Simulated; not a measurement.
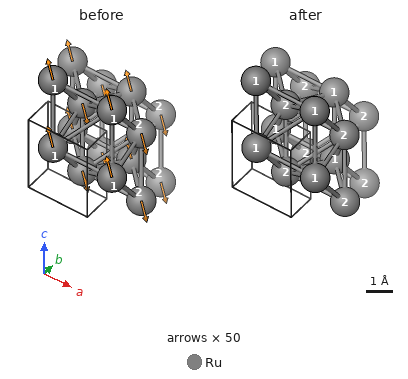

The structure of solid Ru (set up in P2_1/m) before (left) and after (right) a relaxation, at one scale. The orange arrows give the displacements (the part carried along by the change of the cell is left out), magnified 50 times.

The picture is a ball-and-stick view of the cell of the calculation, reduced to other axes, repeated 2 × 2 × 2 with one cell outlined, seen slightly off an axis. Lengths and directions refer to the drawn axes.

Case: film's bulk on the substrate's plane, third vector and atoms relaxed.

These are results of DFT PBE, scalar-relativistic, plane waves, PAW, not measurements. Settings: plane-wave cutoff 420 eV; k-point mesh 8 × 5 × 36; occupations gaussian; smearing width 0.1 eV; no spin polarisation; cell relaxed at fixed a, b, gamma; force threshold 0.01 eV/Å; at most 50 steps.

> Describe what moved and what it gained.

The largest moves relative to the cell, 0.018 Å, are those of Ru1 and Ru2. Ru1 goes along [−1 0 3]. Cell: a 2.611 → 2.610 Å (0.0 %), b unchanged at 4.197 Å, c 2.698 → 2.671 Å (−1.0 %), β 115.4° → 116.1°. Volume −1.6 %. Some distances before and after: Ru1–Ru1 2.837 → 2.795 Å, Ru1–Ru2 2.656 → 2.624 Å, Ru1–Ru1 (another image) 2.698 → 2.671 Å, Ru1–Ru2 (another image) 2.577 → 2.597 Å. The space group, which depends on the tolerance, stays P2_1/m (No. 11). The energy falls by 9.5 meV per atom in 3 accepted moves (4 points after the start). The largest force component goes from 0.3 to 0.004 eV/Å. Pressure: 12.85 GPa at the start and 17.92 GPa at the end. The SCF was repeated once at an unchanged geometry on a basis and grid sized afresh for the cell, which shifted the energy by 0.1 meV per atom at most.

The PBE cell relaxation behind this (2 atoms in its input) needed 10 s of wall time on 4 threads of Intel Xeon 6975P-C (Granite Rapids), with a peak memory of 0.6 GiB. Launch command: `dft run input.yaml --threads 4 --pin off --max-ram 8192MiB --backend cpu --events-out ev --progress --plain --runs-dir out`. The host was shared, so the time is rough. The program was a development build.
